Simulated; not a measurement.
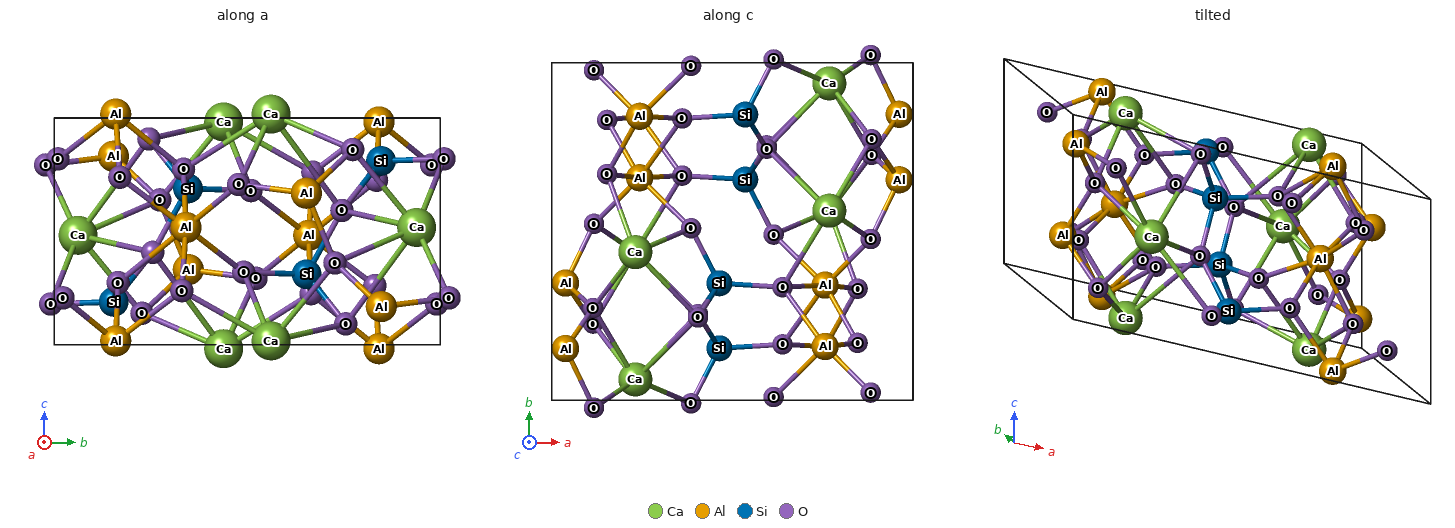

The image is a ball-and-stick drawing of a crystal, viewed along the a axis, along the c axis and slightly off an axis. The lines enclose the conventional unit cell; boundary atoms appear with their images.

Size of the cell: a = 9.71 Å, b = 8.76 Å, c = 5.33 Å, α = 90.00°, β = 105.11°, γ = 90.00°.

The composition is CaAl2SiO6.

Describe the environment of the Si atoms.

Answer. Each Si has four O in a distorted tetrahedral arrangement at about 1.6 to 1.7 Å.

What is the topology of the bonding, in broad terms?

Answer. The bonds build a three-dimensional framework.

Provenance: a structure listed in the Materials Project. The atoms were relaxed in a fixed cell with DFT, PBE, plane-wave PAW, scalar-relativistic.

Time and hardware: the run behind this (40 atoms in its input) needed 6.6 min of wall time on one thread of Intel Xeon Platinum 8259CL (Skylake/Cascade Lake), with a peak memory of 1.3 GiB. The host was shared with other jobs. The program was a development build.
